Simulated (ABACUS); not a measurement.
# Geometry relaxation of BP (part 2 of 2)

BP (F-43m, 2 atoms in the cell); Kohn-Sham DFT of a periodic cell, PBE, SG15 ONCV 1.2 PBE, no spin polarisation (ABACUS 3.10.1); cutoff 1360.57 eV, 9×9×9 k-mesh, fermi-dirac of 0.05 eV. The structure derives from an entry of the Crystallography Open Database.

Geometry of the input (Å; fractional positions):
```
0.0000  2.2690  2.2690
2.2690  0.0000  2.2690
2.2690  2.2690  0.0000
P  0.2500  0.2500  0.2500
B  0.0000  0.0000  0.0000
```

The program's output, continued
```
      27  0.44444444  0.33333333  0.22222222  0.0658     103
      28 -0.44444444  0.44444444  0.33333333  0.0658     104
      29  0.44444444  0.33333333  0.11111111  0.0329     112
      30 -0.44444444  0.44444444  0.22222222  0.0658     113
[... 5 further k points ...]

                               nkstot now = 35
[... K-POINTS DIRECT COORDINATES: 35 rows ...]

           k-point number in this process = 35
       minimum distributed K point number = 35
[... stars of the k points ...]

[... K-POINTS CARTESIAN COORDINATES: 35 rows ...]

[... K-POINTS DIRECT COORDINATES: 35 rows ...]

 SETUP PLANE WAVES FOR WAVE FUNCTIONS
     energy cutoff for wavefunc (unit:Ry) = 100
              fft grid for wave functions = [ 40, 40, 40 ]
                    number of plane waves = 3695
                         number of sticks = 313

 PARALLEL PW FOR WAVE FUNCTIONS
     PROC   COLUMNS(POT)             PW
        1             78            923
        2             78            923
        3             78            924
        4             79            925
 --------------- sum -------------------
        4            313           3695

 SET NONLOCAL PSEUDOPOTENTIAL PROJECTORS
 SET NONLOCAL PSEUDOPOTENTIAL PROJECTORS
 max number of nonlocal projetors among all species is 4

 -------------------------------------------
 SELF-CONSISTENT
 -------------------------------------------

 SETUP SEARCHING RADIUS FOR PROGRAM TO SEARCH ADJACENT ATOMS
                  longest orb rcut (Bohr) = 7
   longest nonlocal projector rcut (Bohr) = 2.64
                     search radius (Bohr) = 19.3
              searching radius is (Bohr)) = 19.3
         searching radius unit is (Bohr)) = 1.89
                         PeriodicBoundary = 1
                        Radius(unit:lat0) = 10.2
                                   glayer = [ 5, 5, 5 ]
                             glayer_minus = [ 4, 4, 4 ]

Find the coordinate range of the input atom(unit:lat0).
                                  min_tau = [ -18.2, -18.2, -18.2 ]
                                  max_tau = [ 19.3, 19.3, 19.3 ]
                                BoxNumber = [ 9, 9, 9 ]

 SETUP EXTENDED REAL SPACE GRID FOR GRID INTEGRATION
                          real space grid = [ 40, 40, 40 ]
                 big cell numbers in grid = [ 8, 8, 8 ]
             meshcell numbers in big cell = [ 5, 5, 5 ]
                        extended fft grid = [ 12, 12, 12 ]
                dimension of extened grid = [ 33, 33, 33 ]
                            UnitCellTotal = 125
              Atom number in sub-FFT-grid = 2
    Local orbitals number in sub-FFT-grid = 58
                                ParaV.nnr = 102873
                                 init_chg = atomic

 LCAO ALGORITHM --------------- ION=   1  ELEC=   1--------------------------------

 Density error is 0.195440021016
----------------------------------------------------------
     Energy           Rydberg                 eV
----------------------------------------------------------
 E_KohnSham     -18.8966223794       -257.1017373136
 E_Harris       -18.6397751875       -253.6071519887
 E_Fermi        0.6705758746         9.1236528364
----------------------------------------------------------

 LCAO ALGORITHM --------------- ION=   1  ELEC=   2--------------------------------

 Density error is 0.0591668990007
----------------------------------------------------------
     Energy           Rydberg                 eV
----------------------------------------------------------
 E_KohnSham     -18.9215924117       -257.4414720320
 E_Harris       -18.8835668374       -256.9241075521
 E_Fermi        0.7127460046         9.6974068895
----------------------------------------------------------

 LCAO ALGORITHM --------------- ION=   1  ELEC=   3--------------------------------

 Density error is 0.0171891456062
----------------------------------------------------------
     Energy           Rydberg                 eV
----------------------------------------------------------
 E_KohnSham     -18.9241410459       -257.4761479801
 E_Harris       -18.8989878898       -257.1339217349
 E_Fermi        0.7160238623         9.7420044309
----------------------------------------------------------

 LCAO ALGORITHM --------------- ION=   1  ELEC=   4--------------------------------

 Density error is 0.00207812603763
----------------------------------------------------------
     Energy           Rydberg                 eV
----------------------------------------------------------
 E_KohnSham     -18.9242383034       -257.4774712360
 E_Harris       -18.9244960468       -257.4809780153
 E_Fermi        0.7202555375         9.7995793256
----------------------------------------------------------

 LCAO ALGORITHM --------------- ION=   1  ELEC=   5--------------------------------

 Density error is 0.000257274951694
----------------------------------------------------------
     Energy           Rydberg                 eV
----------------------------------------------------------
 E_KohnSham     -18.9242391788       -257.4774831470
 E_Harris       -18.9240629089       -257.4750848717
 E_Fermi        0.7204445506         9.8021509811
----------------------------------------------------------

 LCAO ALGORITHM --------------- ION=   1  ELEC=   6--------------------------------

 Density error is 3.66032569187e-05
----------------------------------------------------------
     Energy           Rydberg                 eV
----------------------------------------------------------
 E_KohnSham     -18.9242392103       -257.4774835754
 E_Harris       -18.9241695368       -257.4765356181
 E_Fermi        0.7204991877         9.8028943573
----------------------------------------------------------

 LCAO ALGORITHM --------------- ION=   1  ELEC=   7--------------------------------

 Density error is 1.38791615082e-06
----------------------------------------------------------
     Energy           Rydberg                 eV
----------------------------------------------------------
 E_KohnSham     -18.9242392113       -257.4774835883
 E_Harris       -18.9242392729       -257.4774844261
 E_Fermi        0.7205091946         9.8030305086
----------------------------------------------------------

 LCAO ALGORITHM --------------- ION=   1  ELEC=   8--------------------------------

 Density error is 1.6100942844e-07
----------------------------------------------------------
     Energy           Rydberg                 eV
----------------------------------------------------------
 E_KohnSham     -18.9242392113       -257.4774835883
 E_Harris       -18.9242390434       -257.4774813044
 E_Fermi        0.7205091320         9.8030296568
----------------------------------------------------------

 LCAO ALGORITHM --------------- ION=   1  ELEC=   9--------------------------------

 Density error is 5.26860540011e-08
----------------------------------------------------------
     Energy           Rydberg                 eV
----------------------------------------------------------
 E_KohnSham     -18.9242392113       -257.4774835883
 E_KS(sigma->0) -18.9242392099       -257.4774835695
 E_Harris       -18.9242393283       -257.4774851806
 E_band         1.5901767067         21.6354640386
 E_one_elec     6.4033070459         87.1214618673
 E_Hartree      1.2640594699         17.1984114014
 E_xc           -5.6376800995        -76.7045728542
 E_Ewald        -20.9539256248       -285.0927839651
 E_entropy(-TS) -0.0000000028        -0.0000000376
 E_descf        0.0000000000         0.0000000000
 E_exx          0.0000000000         0.0000000000
 E_Fermi        0.7205091892         9.8030304347
----------------------------------------------------------

 charge density convergence is achieved
 final etot is -257.47748359 eV
 EFERMI = 9.8030304347 eV

 STATE ENERGY(eV) AND OCCUPATIONS    NSPIN == 1
 1/35 kpoint (Cartesian) = 0.0000 0.0000 0.0000 (673 pws)
       1       -6.20669     0.00274348
       2        9.17027     0.00274348
       3        9.17027     0.00274348
       4        9.17027     0.00274348
       5        12.5950    1.53976e-27
       6        12.5950    1.53976e-27
       7        12.5950    1.53976e-27
       8        16.4867    2.42351e-61

 2/35 kpoint (Cartesian) = 0.024450 0.024450 0.024450 (677 pws)
       1       -5.99803      0.0219479
       2        7.64171      0.0219479
       3        8.82119      0.0219479
       4        8.82119      0.0219479
       5        13.0734    8.62464e-31
       6        13.0788    7.73839e-31
       7        13.0788    7.73839e-31
       8        17.1169    6.51692e-66

 3/35 kpoint (Cartesian) = 0.048901 0.048901 0.048901 (677 pws)
       1       -5.35576      0.0219479
       2        5.01539      0.0219479
       3        8.20194      0.0219479
       4        8.20194      0.0219479
       5        13.2007    6.75544e-32
       6        13.8376    1.98239e-37
       7        13.8376    1.98239e-37
       8        18.4368    2.23763e-77

 4/35 kpoint (Cartesian) = 0.073351 0.073351 0.073351 (671 pws)
       1       -4.32747      0.0219479
       2        2.47453      0.0219479
       3        7.70878      0.0219479
       4        7.70878      0.0219479
       5        13.0685    9.50840e-31
       6        14.0557    2.53159e-39
       7        14.0557    2.53159e-39
       8        19.2593    1.60527e-84

 5/35 kpoint (Cartesian) = 0.097802 0.097802 0.097802 (672 pws)
       1       -3.18178      0.0219479
       2       0.536463      0.0219479
       3        7.45176      0.0219479
       4        7.45176      0.0219479
       5        12.9636    7.74359e-30
       6        13.9444    2.34444e-38
       7        13.9444    2.34444e-38
       8        19.3232    4.47175e-85

 6/35 kpoint (Cartesian) = 0.0000 0.0000 0.048901 (677 pws)
       1       -5.92550      0.0164609
       2        8.18979      0.0164609
       3        8.18979      0.0164609
       4        8.21922      0.0164609
       5        12.0909    2.20882e-22
       6        13.8993    4.32843e-38
       7        13.8993    4.32843e-38
       8        16.8387    1.27488e-63

[... levels at 29 further k points ...]

 correction force for each atom along direction 1 is -0.0607319
 correction force for each atom along direction 2 is -0.00825021
 correction force for each atom along direction 3 is -0.00854970
------------------------------------------------------------------------------------------
 TOTAL-FORCE (eV/Angstrom)
------------------------------------------------------------------------------------------
                        P1         0.0000000000         0.0000000000         0.0000000000
                        B1         0.0000000000         0.0000000000         0.0000000000
------------------------------------------------------------------------------------------

----------------------------------------------------------------
 TOTAL-STRESS (KBAR)
----------------------------------------------------------------
         0.0196123536        -0.0000000000        -0.0000000000
        -0.0000000000         0.0196123536        -0.0000000000
        -0.0000000000        -0.0000000000         0.0196123536
----------------------------------------------------------------
 TOTAL-PRESSURE: 0.019612 KBAR

 --------------------------------------------
 !FINAL_ETOT_IS -257.4774835882777211 eV
 --------------------------------------------
```

File opt.log
```
       Step          Energy          fmax
LBFGS:    0     -257.477277        0.049369
LBFGS:    1     -257.477368        0.036916
LBFGS:    2     -257.477484        0.000144
```

Standard output
```
ABACUS v3.10.1

               Atomic-orbital Based Ab-initio Computation at UStc

 UNIFORM GRID DIM        : 40 * 40 * 40
 UNIFORM GRID DIM(BIG)   : 8 * 8 * 8
 ---------------------------------------------------------
 Self-consistent calculations for electrons
 ---------------------------------------------------------
 SPIN    KPOINTS         PROCESSORS  THREADS     NBASE
 1       35              4           4           58
 ---------------------------------------------------------
 Use Systematically Improvable Atomic bases
 ---------------------------------------------------------
 ELEMENT ORBITALS        NBASE       NATOM       XC
 P       3s3p2d1f-7au    29          1
 B       3s3p2d1f-7au    29          1
 ---------------------------------------------------------
 Initial plane wave basis and FFT box
 ---------------------------------------------------------
 -------------------------------------------
 SELF-CONSISTENT :
 -------------------------------------------
 START CHARGE      : atomic
 ITER       ETOT/eV          EDIFF/eV         DRHO
 GE1     -2.57101737e+02   0.00000000e+00   1.9544e-01
 GE2     -2.57441472e+02  -3.39734718e-01   5.9167e-02
 GE3     -2.57476148e+02  -3.46759481e-02   1.7189e-02
 GE4     -2.57477471e+02  -1.32325588e-03   2.0781e-03
 GE5     -2.57477483e+02  -1.19110102e-05   2.5727e-04
 GE6     -2.57477484e+02  -4.28367105e-07   3.6603e-05
 GE7     -2.57477484e+02  -1.28889559e-08   1.3879e-06
 GE8     -2.57477484e+02  -6.52551517e-12   1.6101e-07
 GE9     -2.57477484e+02   1.69180023e-12   5.2686e-08
----------------------------------------------------------------
 TOTAL-STRESS (KBAR)
----------------------------------------------------------------
         0.0196123536        -0.0000000000        -0.0000000000
        -0.0000000000         0.0196123536        -0.0000000000
        -0.0000000000        -0.0000000000         0.0196123536
----------------------------------------------------------------
 TOTAL-PRESSURE: 0.019612 KBAR
```

Trajectory as extended XYZ (Å, eV, eV/Å), 3 frames, from step=0 to step=2
```
2
Lattice="0.0000 2.2690 2.2690 2.2690 0.0000 2.2690 2.2690 2.2690 0.0000" Properties=species:S:1:pos:R:3:forces:R:3 step=0 energy=-257.47728 pressure_GPa=0.68
P     1.1345    1.1345    1.1345    0.0000   0.0000   0.0000
B     0.0000    0.0000    0.0000    0.0000   0.0000   0.0000
2
Lattice="0.0000 2.2698 2.2698 2.2698 0.0000 2.2698 2.2698 2.2698 0.0000" Properties=species:S:1:pos:R:3:forces:R:3 step=1 energy=-257.47737 pressure_GPa=0.51
P     1.1349    1.1349    1.1349    0.0000   0.0000   0.0000
B     0.0000    0.0000    0.0000    0.0000   0.0000   0.0000
2
Lattice="0.0000 2.2722 2.2722 2.2722 0.0000 2.2722 2.2722 2.2722 0.0000" Properties=species:S:1:pos:R:3:forces:R:3 step=2 energy=-257.47748 pressure_GPa=0.00
P     1.1361    1.1361    1.1361    0.0000   0.0000   0.0000
B     0.0000    0.0000    0.0000    0.0000   0.0000   0.0000
```

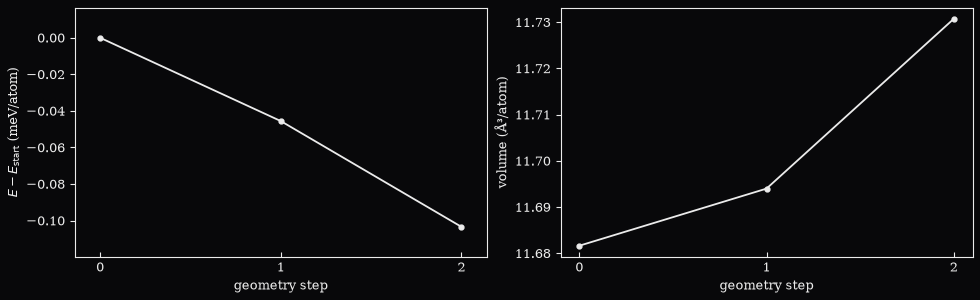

Fig. 1: Progress of the relaxation, step by step (steps are counted from 0). No atom moves by more than 0.005 Å relative to the cell. The energy falls by 0.1 meV per atom in 2 geometry steps. All forces vanish by symmetry, so only the cell relaxes. The pressure goes from 0.68 to 0.00 GPa.

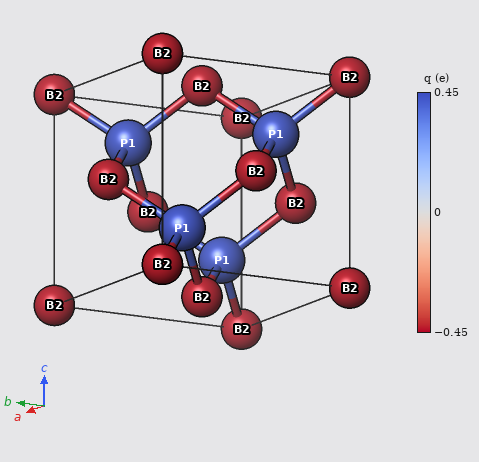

Fig. 2: Mulliken charges, as the colour of each atom (ball-and-stick view of the cell 4 times as large as that of the calculation, set on its symmetry axes, seen at an oblique angle; atoms are numbered from 1 in the order of the input). By element: P +0.43 and B −0.43 e.

Summary

- outcome: converged
- space group (tolerance 0.01 Å): F-43m (216)
- electrons treated: 8
- free energy: −257.4775 eV
- Fermi energy: 9.803 eV
- gap on the k-point mesh: 1.30 eV
- pressure: 0.00 GPa
- final volume: 23.46 Å³
- largest force (length of the vector) at the end: under 0.001 eV/Å
- final cell: a = 3.213 Å, b = 3.213 Å, c = 3.213 Å, α = 60.00°, β = 60.00°, γ = 60.00°

Remarks

Points of doubt noted for this run: home made orbitals.

Hardware used: 4 MPI ranks of Intel Xeon Platinum 8488C (Sapphire Rapids). The host was shared with other jobs.
